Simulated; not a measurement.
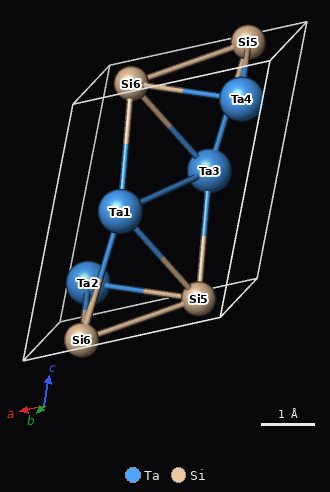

The structure (ball-and-stick view of the cell of the calculation, seen at an oblique angle; atoms are numbered from 1 in the order of the input). Near neighbours in the crystal (not all of them lie inside the picture): Ta has 4 Si at 2.60 Å and 3 Ta at 2.81 to 2.92 Å; Si has 2 Si at 2.50 Å and 8 Ta at 2.60 Å.

## Ta$_{2}$Si: a failed or faulty run and its cure

System: Ta$_{2}$Si (6 atoms in the cell).
Method of run 1: DFT, LDA, plane waves, PAW.

The structure derives from a Materials Project entry. Text and figures count atoms from 1; the logs count them from 0 in places.

### Input, run 1
```yaml
crystal:
  lattice:
    - [-3.0463566574, 3.0463566574, 2.504751879]
    - [3.0463566574, -3.0463566574, 2.504751879]
    - [3.0463566574, 3.0463566574, -2.504751879]
  atoms:
    - { symbol: Ta, position: [0.6629488272, 0.8370511728, 0.5] }
    - { symbol: Ta, position: [0.8370511728, 0.3370511728, 0.1741023456] }
    - { symbol: Ta, position: [0.3370511728, 0.1629488272, 0.5] }
    - { symbol: Ta, position: [0.1629488272, 0.6629488272, 0.8258976544] }
    - { symbol: Si, position: [0.25, 0.25, 0.0] }
    - { symbol: Si, position: [0.75, 0.75, 0.0] }
basis:
  ecutwfc: 420
kpoints:
  mp_grid: { grid: [10, 10, 10] }
hamiltonian:
  xc: lda
scf:
  occupations: { method: gaussian, width: 0.15 }
  max_iter: 100
output:
  forces: true
  eigenvalues: true
  stress: true
magnetization:
  spin_polarized: "yes please"
```

Command:
```bash
dft run input.yaml --threads 2 --pin off --max-ram 5120MiB --backend cpu --events-out ev --progress --plain --runs-dir out
```

Hardware: 2 threads of AMD EPYC (Zen 3), 189 GiB of memory available, shared host.

### Output (run 1)
```
Error: YAML parse error: error: line 27 column 19: invalid boolean (strict mode expects true/false)
  --> <input>:27:19
   |
25 |   stress: true
26 | magnetization:
27 |   spin_polarized: "yes please"
   |                   ^ invalid boolean (strict mode expects true/false)
```

> What went wrong, and how is the input to be mended?

The input was spoiled on purpose: a value of the wrong type (`magnetization.spin_polarized`). The program refused the input: “YAML parse error: error: line 27 column 19: invalid boolean (strict mode expects true/false) --> <input>:27:19 | 25 | stress: true 26 | magnetization: 27 | spin_polarized: "yes please" | ^ invalid boolean (strict mode expects true/false)”

A run of the same system that converges differs from this input as follows (lines with − go, lines with + come):
```diff
-  max_iter: 100
-magnetization:
-  spin_polarized: "yes please"
+  write_density: true
+  write_potential: true
+  elf: true
+  volumetric_format: npy
```

### Output, shortened to warnings, some set-up lines, iterations and results (run 2)
```
Basis set: ecut = 420 eV, 1833 PW (Γ)
Symmetry: 16 space group operations
k-points: 102 of 1000
Initial density: superposition of atomic densities (neutral atoms: chi_scale 0, normalization atom), corrected by the library's trained network
[...]
SCF iter   1: F=—  HF=-39951.276581 eV  |F-HF|=—  |Δ(HF+E_count)|=         —  Δρ=5.15e-3  dr2=1.72e-2  ethr=1.77e-3  ⟨swp⟩=5.3  Hψ=15252  notcnv=0
SCF iter   2: F=—  HF=-39951.273923 eV  |F-HF|=—  |Δ(HF+E_count)|=   2.66e-3  Δρ=3.04e-3  dr2=5.32e-3  ethr=2.86e-5  ⟨swp⟩=2.0  Hψ=4963  notcnv=0
SCF iter   3: F=—  HF=-39951.272959 eV  |F-HF|=—  |Δ(HF+E_count)|=   9.63e-4  Δρ=4.12e-4  dr2=1.28e-4  ethr=8.87e-6  ⟨swp⟩=2.2  Hψ=4632  notcnv=0
SCF iter   4: F=—  HF=-39951.272922 eV  |F-HF|=—  |Δ(HF+E_count)|=   3.71e-5  Δρ=7.61e-5  dr2=2.37e-6  ethr=2.14e-7  ⟨swp⟩=2.0  Hψ=5065  notcnv=0
SCF iter   5: F=—  HF=-39951.272924 eV  |F-HF|=—  |Δ(HF+E_count)|=   1.39e-6  Δρ=6.31e-6  dr2=4.53e-8  ethr=3.95e-9  ⟨swp⟩=2.0  Hψ=5111  notcnv=0
SCF iter   6: F=-39951.272924 eV  HF=-39951.272924 eV  |F-HF|=2.89e-9  |Δ(HF+E_count)|=   8.85e-9  Δρ=1.52e-6  dr2=3.74e-9  ethr=7.55e-11  ⟨swp⟩=9.3  Hψ=24454  notcnv=0
SCF 1 converged in 6 iterations: F = -39951.272924 eV  dr2 = 3.74e-9
SCF converged after 6 iterations
Free energy (F): -39951.272924 eV
Harris-Foulkes:  -39951.272924 eV  (|F-HF|=2.89e-9)
Internal energy: -39951.235038 eV  (E = F + TS)
E sigma→0 (E₀):  -39951.253981 eV
Entropy (-TS):   -0.037886 eV (-6.314 meV/atom)
Fermi energy:    17.915187 eV
--- Per-component energies (eV) ---
  E_band       = -394.514062
  E_kinetic    = 1561.538392
  E_local      = -2437.350463  (includes V_loc(G=0)·N_el)
  E_nonlocal   = 135.363544
  E_hartree    = 873.396617
  E_xc         = -984.982067
  E_vxc        = -920.858318  (∫ρ·V_xc dr)
  E_paw        = -33569.252388  (= ΣΔE_a)
  E_vpaw       = -480.002362  (= ΣTr[D̂ρ^β])
  E_aug_tail   = 0.000548  (compensation charges beyond the density's cutoff)
  E_ewald      = -5531.153494
  E_core_change = 1.204273  (= ΣΔE_core)
  E_smearing   = -0.037886  (= −TS)
  E_closure    = -0.000000  (closes the sum)
  Σ components = -39951.272924   (vs F -39951.272924, Δ=0.00e0)
--- Forces (eV/Å), atoms counted from 1 ---
  atom   1  Ta     0.00728077    -0.00728077    -0.00000000
  atom   2  Ta     0.00728077     0.00728077     0.00000000
  atom   3  Ta    -0.00728077     0.00728077    -0.00000000
  atom   4  Ta    -0.00728077    -0.00728077     0.00000000
  atom   5  Si     0.00000000    -0.00000000     0.00000000
  atom   6  Si    -0.00000000     0.00000000     0.00000000
  max |Σ_I F_I| component: 4.86e-17 eV/Å
--- Stress (GPa, compression-positive) ---
       -0.038269       0.000000       0.000000
        0.000000      -0.038269       0.000000
        0.000000      -0.000000       0.055279
  P = ⅓ Tr σ = -0.0071 GPa (-0.071 kbar)
```

### The two runs side by side

| quantity | run 1 | run 2 |
| --- | --- | --- |
| outcome | refused | converged |
| free energy per atom (eV) | – | −6658.5455 |
| gap on the mesh (eV) | – | 0.00 |
| pressure (GPa) | – | −0.01 |
| volume per atom (Å³) | – | 15.50 |
| largest force (eV/Å) | – | 0.010 |
| SCF iterations | – | 6 |
| irreducible k-points | – | 102 |
| plane waves at Γ | – | 1833 |

Notes on run 2: Spin–orbit coupling is left out, which matters for Ta.
